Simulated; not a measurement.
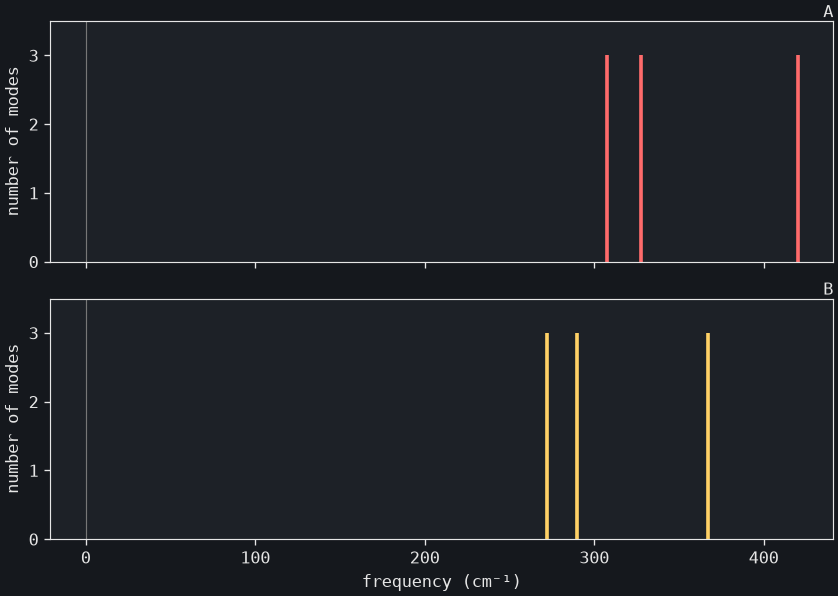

The figure compares two calculations of the zone-centre optical phonon frequencies (the three acoustic modes are left out). The first is for TiAl₃, space group Pm-3m (No. 221).

Cell as given: a = 3.810 Å, b = 3.810 Å, c = 3.810 Å, α = 90.00°, β = 90.00°, γ = 90.00°; 4 atoms.

Calculation: harmonic phonon frequencies at the zone centre with atoms at rest in the given cell, without the long-range term of polar modes, the three translations left out, imaginary frequencies are negative; plane waves with PAW datasets, Γ-centred k mesh. Level: PBEsol, no spin polarisation.

wave cutoff 420 eV; k mesh 12×12×12; occupations Fermi–Dirac; smearing width 0.15 eV; pressure 15 GPa; phonon method linear response.

In the second, the cell is expanded by 8.7 % in volume, to 15.03 Å³/atom, with shape and atoms relaxed (pressure 3 GPa against 15).

Question: Which of A and B is the second calculation, and what did the change do?

Answer: B. The highest mode falls from 420.0 to 366.9 cm⁻¹ (−13 %) and the lowest optical mode falls from 307.5 to 272.0 cm⁻¹ (−12 %). The shift of the highest mode amounts to a Grüneisen parameter of 1.63.

For both, limits of the calculation: metal sensitive to the k mesh.

Time and hardware: of two timed runs behind this (PBEsol phonon), the shorter needed 3.8 min of wall time and the longer 4.6 min, on one thread of AMD EPYC 7571. Launch command: `dft run input.yaml --threads 1 --pin off --max-ram 3072MiB --backend cpu --events-out ev --progress --plain --runs-dir out`. The hosts were shared with other jobs. The program was a development build.
